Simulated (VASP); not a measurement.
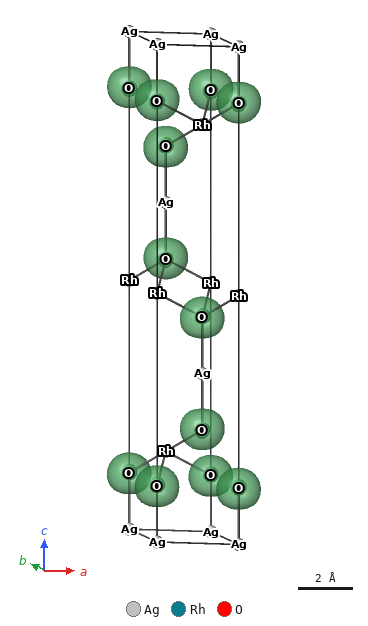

*AgRhO2. Isosurface of the ELF at 0.65 (green), seen slightly off an axis. Only the valence region is drawn (cores and ρ < 0.01 e/Å³ removed). Sticks mark near contacts.*

Space group R-3m; a cell that goes back to a database of computed crystals (as listed there, or changed since), not necessarily the ambient phase; started from the database structure prototype, which need not be the ambient phase; changed on purpose from its base cell (hydrostatic strain +1.6%); computed pressure about −3 GPa in this cell.

Computed with DFT, PBE, plane waves, PAW (VASP 6.6.1).

In a PAW calculation such maps are meaningful between the atoms, not at the nuclei.

```cif
data_structure
_symmetry_space_group_name_H-M 'P 1'
_symmetry_Int_Tables_number 1
_cell_length_a 3.1240
_cell_length_b 3.1240
_cell_length_c 18.9871
_cell_angle_alpha 90.000
_cell_angle_beta 90.000
_cell_angle_gamma 120.000
_cell_volume 160.47
loop_
_atom_site_label
_atom_site_type_symbol
_atom_site_fract_x
_atom_site_fract_y
_atom_site_fract_z
_atom_site_occupancy
Ag1 Ag 0.00000 0.00000 0.00000 1
Ag2 Ag 0.66667 0.33333 0.33333 1
Ag3 Ag 0.33333 0.66667 0.66667 1
Rh1 Rh 0.33333 0.66667 0.16667 1
Rh2 Rh 0.00000 0.00000 0.50000 1
Rh3 Rh 0.66667 0.33333 0.83333 1
O1 O 0.66667 0.33333 0.21982 1
O2 O 0.33333 0.66667 0.55315 1
O3 O 0.00000 0.00000 0.88649 1
O4 O 0.00000 0.00000 0.11351 1
O5 O 0.66667 0.33333 0.44685 1
O6 O 0.33333 0.66667 0.78018 1
```

### What do the ELF domains correspond to?

The surface consists of six regions wrapped around O (the valence shell of each), counted in one cell of 12 atoms. Regions shared between cells count once. Profiles from the grid: Rh–O (2.07 Å): the ELF peaks at about 0.85 in the valence shell of O, 0.6 Å from its nucleus, and is about 0.20 at the midpoint. Ag–O (2.16 Å): the ELF peaks at about 0.85 in the valence shell of O, 0.6 Å from its nucleus, and is about 0.15 at the midpoint; no localised pair shows between them.

### Metal or insulator at this level of theory?

It is gapped, with a Kohn–Sham gap of 0.39 eV at the computed k-points, an upper bound to the gap of this method.

Timing: the PBE single point behind this (4 atoms in its input) needed 8.5 min on one MPI rank of Intel Xeon Platinum 8488C. The command was `mpirun -np 1 vasp_std`. The host was shared with other jobs, which can slow a run.
